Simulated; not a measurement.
Take the following structure.

```
Y Sb
1.0
     4.41411    0.00000    0.00000
     0.00000    4.41411    0.00000
     0.00000    0.00000    6.14964
Y Sb
2 2
Direct
  0.00000 0.00000 0.51616
  0.50000 0.50000 0.01616
  0.00000 0.00000 0.98384
  0.50000 0.50000 0.48384
```

> Before looking at a picture, describe the arrangement of atoms.

Its composition is YSb. Space group I4mm (No. 107), lattice body-centred tetragonal. One cell contains 2 Y, 2 Sb, 4 atoms in all. Y is linked to six Sb in a distorted octahedral arrangement at 2.88 to 3.27 Å. The neighbours of Sb are six Y in a distorted octahedral arrangement at 2.88 to 3.27 Å. The bonds build a three-dimensional framework.

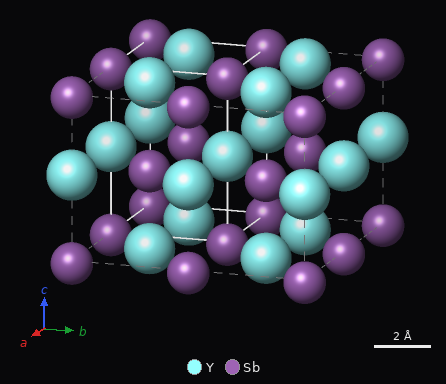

Drawn in the spheres-only manner and seen slightly off an axis. The structure is repeated 2×2×1 times; solid lines mark one conventional unit cell.

The model was built from a structure as deposited in the Crystallography Open Database. The cell was then strained or its atoms displaced on purpose. It was the input of a calculation with the program.

At this level of theory the cell isn't at rest (force components up to 1.1 eV/Å), so its distances can differ from those at equilibrium, the more so the softer the solid.

Timing: the PBE single point behind this (2 atoms in its input) needed 15 s of wall time on one thread (processor not recorded). Command: `dft run input.yaml --threads 1 --pin off --max-ram 1331MiB --backend cpu --events-out ev --progress --plain --runs-dir out`. The program was a development build.
